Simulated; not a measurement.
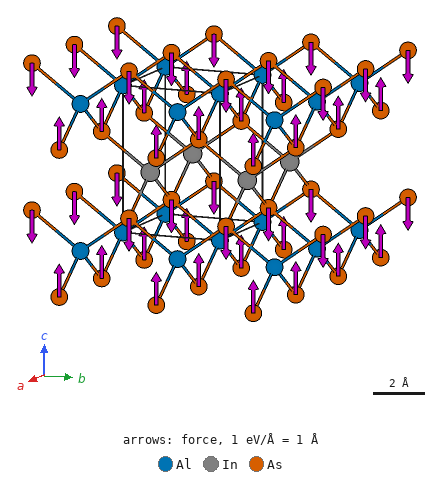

Starting geometry of solid AlInAs$_{2}$ (set up in P-4m2) with the computed forces as purple arrows. The picture is a ball-and-stick view of the cell of the calculation, repeated 2 × 2 × 1 with one cell outlined, seen slightly off an axis.

Case: superlattice of 1 and 1 planes along [0 0 1].

All numbers below come from DFT PBE, scalar-relativistic, plane waves, PAW. (plane-wave cutoff 420 eV; k-point mesh 8 × 8 × 6; occupations gaussian; smearing width 0.1 eV; no spin polarisation; cell and atoms relaxed; force threshold 0.01 eV/Å; at most 45 steps)

> What follows when this structure is relaxed?

It isn't relaxed: the largest force vector, on As atoms, is 1.37 eV/Å. The atoms end up moving mostly along the starting forces (cosine between the two patterns 1.00). After 4 accepted moves (5 points after the start) the energy has fallen by 44.4 meV per atom. The largest force component goes from 1.4 to 0.00046 eV/Å. The pressure goes from 0.43 to 0.00 GPa. The SCF was repeated once at an unchanged geometry on a basis and grid sized afresh for the cell, which shifted the energy by less than 0.05 meV per atom at most. The largest moves relative to the cell, 0.13 Å, are those of As atoms. Al and In stay in place. The drawn cell changes as follows: a = b 4.213 → 4.202 Å (−0.2 %), c unchanged at 5.958 Å; the volume changes by −0.5 %. Some distances before and after: Al–As 2.580 → 2.503 Å, As–In 2.580 → 2.653 Å. Bond angles that change, for instance: As–Al–As 109.5° → 114.2°, Al–As–Al 109.5° → 114.2°, In–As–In 109.5° → 104.7°. The space group stays P-4m2 (No. 115). Cost: 29 s on 2 threads of Intel(R) Xeon(R) 6975P-C (Granite Rapids) (shared host), peak memory 0.53 GiB.
